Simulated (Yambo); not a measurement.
System: ScF3, space group Pm-3m (No. 221), 4 atoms in the cell; cubic a = 4.012 Å. Starting point: LDA, PseudoDojo 0.4.1 SR LDA standard, no spin polarisation, no spin-orbit coupling, 4×4×4 k mesh, 1143 eV cutoff, fixed occupations (Yambo 5.3.0). Many-body step: G0W0 with frequency dependence of W plasmon pole, bands in the response 46, bands in the self-energy 46, cutoff of the response matrix 8 Ry and cutoff of exchange and Vxc 84 Ry.

In LDA the smallest gap over these k points is 6.24 eV, with direct gaps of 6.79 eV at Γ and 7.88 eV at R.

> What does G0W0 give?

Over the k points that were corrected, the smallest gap goes from 6.24 eV in LDA (R to Γ) to 11.82 eV in G0W0 (R to Γ), a change of +5.58 eV (+89 %). Counted from the valence top, the lowest empty level moves by +5.58 eV at Γ and +5.73 eV at R: a spread of 0.15 eV on a mean of 5.65 eV, so one scissor shift describes this level well. The quasiparticle weight (renormalisation factor) lies between 0.79 and 0.83 for the top filled and first empty levels.

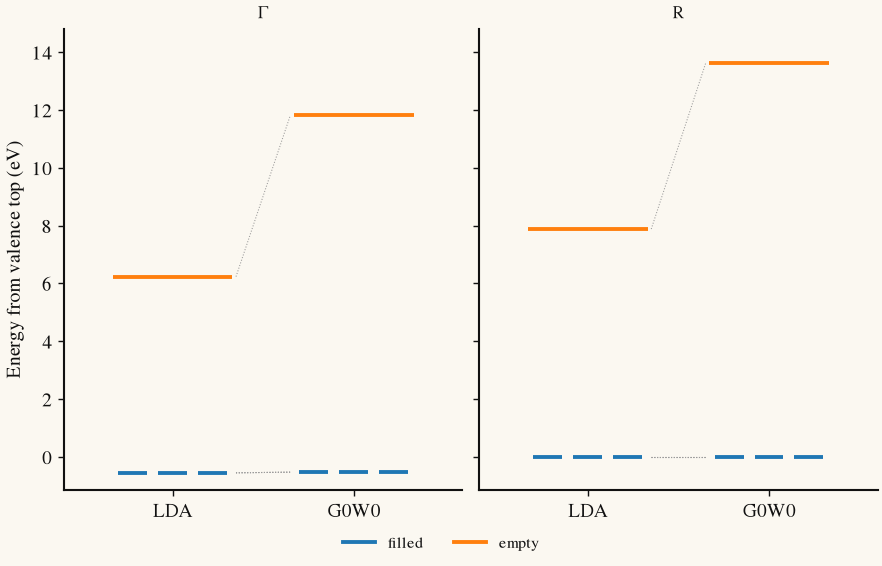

Levels at Γ and R in LDA and in G0W0, each set counted from its own valence top. Only the states that were corrected are drawn, so degenerate partners can be missing.

```
k point  LDA direct gap (eV)  G0W0 direct gap (eV)
      Γ                 6.79                 12.35
      R                 7.88                 13.61
```

The screening block or the number of bands is too small for a converged GW gap. Bands, cutoffs and mesh are finite, so these values aren't at the basis limit.

Timing: the Yambo run behind this (4 atoms in its input) took 94 s of wall time on one thread of Arm Neoverse V2. The host was shared with other jobs. The ground-state run before it isn't counted.
